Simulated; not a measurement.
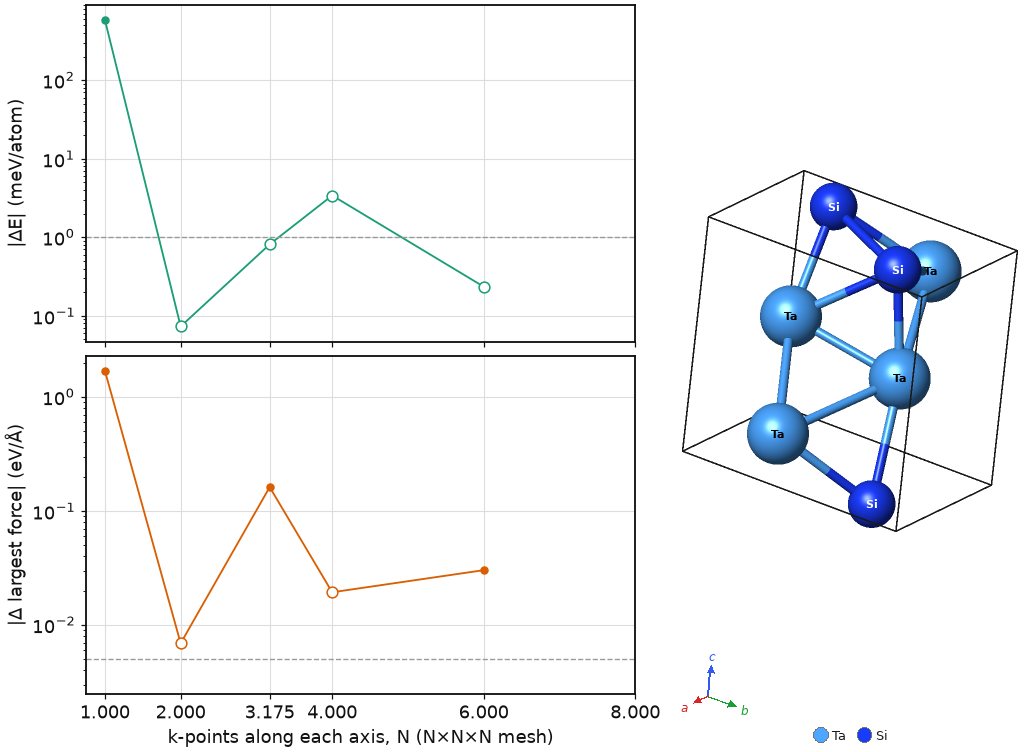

Beside the plot: the structure.

Convergence test: the k-point mesh is varied and all else is held.
System: Ta2Si (P1, 6 atoms in the cell).
Method: DFT r2SCAN, scalar-relativistic, plane waves, PAW; cutoff 500 eV, Gaussian smearing of 0.1 eV.
ΔE is the free energy less its value at the densest setting, 8×8×8.
Dashed lines or grey bands mark the tolerance: 1 meV/atom and 0.005 eV/Å.
On logarithmic panels, open markers lie below the reference value and filled ones above.
The atoms sit off their equilibrium sites.

Q: What is enough for the free energy to 1 meV/atom?

A: The free energy is within 1 meV/atom of the densest setting's value from 6×6×6 on. The agreement at 2×2×2 and 4×4×2 is by chance. It is off by 590 meV/atom at 1×1×1, 0.81 meV/atom at 4×4×2 and 3.4 meV/atom at 4×4×4. The system is metallic at this level, and the Fermi surface makes the k-point sum converge slowly and unevenly.

Q: And the largest force, to 0.005 eV/Å?

A: The largest force at the last setting but one, 6×6×6, is still more than 0.005 eV/Å from the densest setting's value, so the scan doesn't show it converged. It is off by 1.7 eV/Å at 1×1×1, 0.16 eV/Å at 4×4×2 and 0.03 eV/Å at 6×6×6.

Timing: 6 timed runs behind this (r2SCAN single point; inputs of 6 atoms) took 6.8 s to 2.3 min of wall time each (median 18 s), on one thread of AMD EPYC 7R43 (Zen 3). Launch command: `dft run input.yaml --threads 1 --pin off --max-ram 2560MiB --backend cpu --events-out ev --progress --plain --runs-dir out`. The hosts were shared, so the times are rough. The program was a development build.
